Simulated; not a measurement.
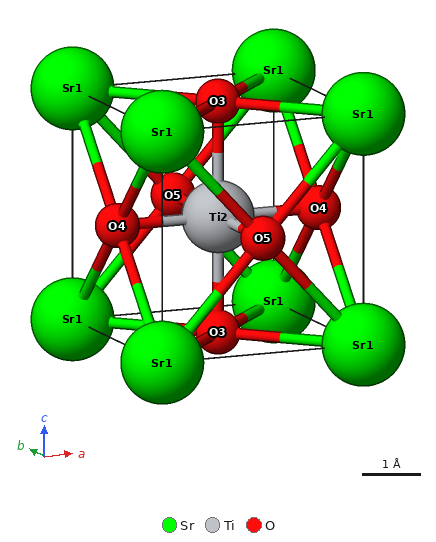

The structure as given in the input (ball-and-stick view of the cell of the calculation, set on other vectors, seen slightly off an axis; atoms are numbered from 1 in the order of the input).

## SrTiO₃: a failed or faulty run and its cure

System: SrTiO₃ (5 atoms in the cell).
Method of run 1: DFT, PBE, plane waves, PAW.

The structure derives from an entry of the Crystallography Open Database. Text and figures count atoms from 1; the logs count them from 0 in places.

## The input, run 1
```yaml
crystal:
  lattice:
    - [4.0840187007, 0.0, 0.0]
    - [0.0, 3.7887884331, 0.0]
    - [0.0, 0.0, 3.9364035669]
  atoms:
    - { symbol: Xx, position: [0.0, 0.0, 0.0] }
    - { symbol: Ti, position: [0.5, 0.5, 0.5] }
    - { symbol: O, position: [0.0, 0.5, 0.5] }
    - { symbol: O, position: [0.5, 0.0, 0.5] }
    - { symbol: O, position: [0.5, 0.5, 0.0] }
basis:
  ecutwfc: 420
kpoints:
  mp_grid: { grid: [8, 8, 8] }
hamiltonian:
  xc: pbe
scf:
  occupations: { method: gaussian, width: 0.05 }
  max_iter: 60
output:
  forces: true
  eigenvalues: true
  stress: true
```

Command:
```bash
dft run input.yaml --threads 1 --pin off --max-ram 2560MiB --backend cpu --events-out ev --progress --plain --runs-dir out
```

Hardware: 1 thread of Intel Xeon @ 2.50GHz (Skylake/Cascade Lake), 32 GiB of memory available, shared host.

## Output (run 1)
```
Error: YAML parse error: error: line 7 column 17: `Xx` is not an element symbol (H … Og, case-exact)
 --> <input>:7:17
  |
5 |     - [0.0, 0.0, 3.9364035669]
6 |   atoms:
7 |     - { symbol: Xx, position: [0.0, 0.0, 0.0] }
  |                 ^ `Xx` is not an element symbol (H … Og, case-exact)
8 |     - { symbol: Ti, position: [0.5, 0.5, 0.5] }
9 |     - { symbol: O, position: [0.0, 0.5, 0.5] }
  |
```

> What should be changed in this input?

The input was spoiled on purpose: an unknown element (`crystal.atoms[0].symbol`). The program refused the input: “YAML parse error: error: line 7 column 17: `Xx` is not an element symbol (H … Og, case-exact) --> <input>:7:17 | 5 | - [0.0, 0.0, 3.9364035669] 6 | atoms: 7 | - { symbol: Xx, position: [0.0, 0.0, 0.0] } | ^ `Xx` is not an element symbol (H … Og, case-exact) 8 | - { symbol: Ti, position: [0.5, 0.5, 0.5] } 9 | - { …”

A run of the same system that converges differs from this input as follows (lines with − go, lines with + come):
```diff
-    - { symbol: Xx, position: [0.0, 0.0, 0.0] }
+    - { symbol: Sr, position: [0.0, 0.0, 0.0] }
-  max_iter: 60
```

## Output, shortened to warnings, some set-up lines, iterations and results (run 2)
```
Basis set: ecut = 420 eV, 1197 PW (Γ), exchange–correlation on 60×54×54 points (8 copies of the dense FFT grid, shifted against one another)
Symmetry: 8 space group operations
k-points: 125 of 512
Initial density: superposition of atomic densities (neutral atoms: chi_scale 0, normalization atom), corrected by the library's trained network
[...]
SCF iter   1: F=—  HF=-7754.367804 eV  |F-HF|=—  |Δ(HF+E_count)|=         —  Δρ=1.78e-3  dr2=8.96e-4  ethr=1.77e-3  ⟨swp⟩=7.2  Hψ=16255  notcnv=0
SCF iter   2: F=—  HF=-7754.370162 eV  |F-HF|=—  |Δ(HF+E_count)|=   2.36e-3  Δρ=8.54e-4  dr2=1.57e-4  ethr=2.24e-6  ⟨swp⟩=3.2  Hψ=7032  notcnv=0  defer=1
SCF iter   3: F=—  HF=-7754.370299 eV  |F-HF|=—  |Δ(HF+E_count)|=   1.37e-4  Δρ=2.05e-4  dr2=1.38e-5  ethr=3.92e-7  ⟨swp⟩=2.6  Hψ=5020  notcnv=0  defer=1
SCF iter   4: F=—  HF=-7754.369916 eV  |F-HF|=—  |Δ(HF+E_count)|=   3.83e-4  Δρ=5.66e-5  dr2=2.15e-6  ethr=3.45e-8  ⟨swp⟩=2.0  Hψ=5461  notcnv=0  defer=1
SCF iter   5: F=—  HF=-7754.369916 eV  |F-HF|=—  |Δ(HF+E_count)|=   7.95e-8  Δρ=2.10e-5  dr2=3.80e-7  ethr=5.36e-9  ⟨swp⟩=2.5  Hψ=4421  notcnv=0  defer=1
SCF iter   6: F=-7754.369916 eV  HF=-7754.369916 eV  |F-HF|=4.57e-9  |Δ(HF+E_count)|=   8.14e-9  Δρ=5.36e-6  dr2=2.39e-8  ethr=2.50e-10  ⟨swp⟩=8.7  Hψ=14961  notcnv=0
SCF 1 converged in 6 iterations: F = -7754.369916 eV  dr2 = 2.39e-8
SCF converged after 6 iterations
Free energy (F): -7754.369916 eV
Harris-Foulkes:  -7754.369916 eV  (|F-HF|=4.57e-9)
Internal energy: -7754.369916 eV  (E = F + TS)
E sigma→0 (E₀):  -7754.369916 eV
Fermi energy:    10.611556 eV
--- Per-component energies (eV) ---
  E_band       = -217.500158
  E_kinetic    = 1046.436107
  E_local      = -2418.431517  (includes V_loc(G=0)·N_el)
  E_nonlocal   = 347.954608
  E_hartree    = 846.139476
  E_xc         = -496.070461
  E_vxc        = -571.697600  (∫ρ·V_xc dr)
  E_paw        = -4213.516965  (= ΣΔE_a)
  E_vpaw       = -314.047620  (= ΣTr[D̂ρ^β])
  E_aug_tail   = 0.007451  (compensation charges beyond the density's cutoff)
  E_ewald      = -2866.888615
  E_smearing   = -0.000000  (= −TS)
  E_closure    = -0.000000  (closes the sum)
  Σ components = -7754.369916   (vs F -7754.369916, Δ=0.00e0)
--- Forces (eV/Å), atoms counted from 1 ---
  atom   1  Sr     0.00000000     0.00000000     0.00000000
  atom   2  Ti     0.00000000    -0.00000000     0.00000000
  atom   3  O      0.00000000     0.00000000     0.00000000
  atom   4  O      0.00000000    -0.00000000     0.00000000
  atom   5  O     -0.00000000    -0.00000000     0.00000000
  max |Σ_I F_I| component: 1.14e-28 eV/Å
--- Stress (GPa, compression-positive) ---
       -6.433859       0.000000       0.000000
        0.000000      10.243933       0.000000
        0.000000       0.000000       0.288412
  P = ⅓ Tr σ = 1.3662 GPa (13.662 kbar)
```

## The two runs side by side

| quantity | run 1 | run 2 |
| --- | --- | --- |
| outcome | refused | converged |
| free energy per atom (eV) | – | −1550.8740 |
| gap on the mesh (eV) | – | 1.72 |
| pressure (GPa) | – | 1.37 |
| volume per atom (Å³) | – | 12.18 |
| largest force (eV/Å) | – | 0.000 |
| SCF iterations | – | 6 |
| irreducible k-points | – | 125 |
| plane waves at Γ | – | 1197 |
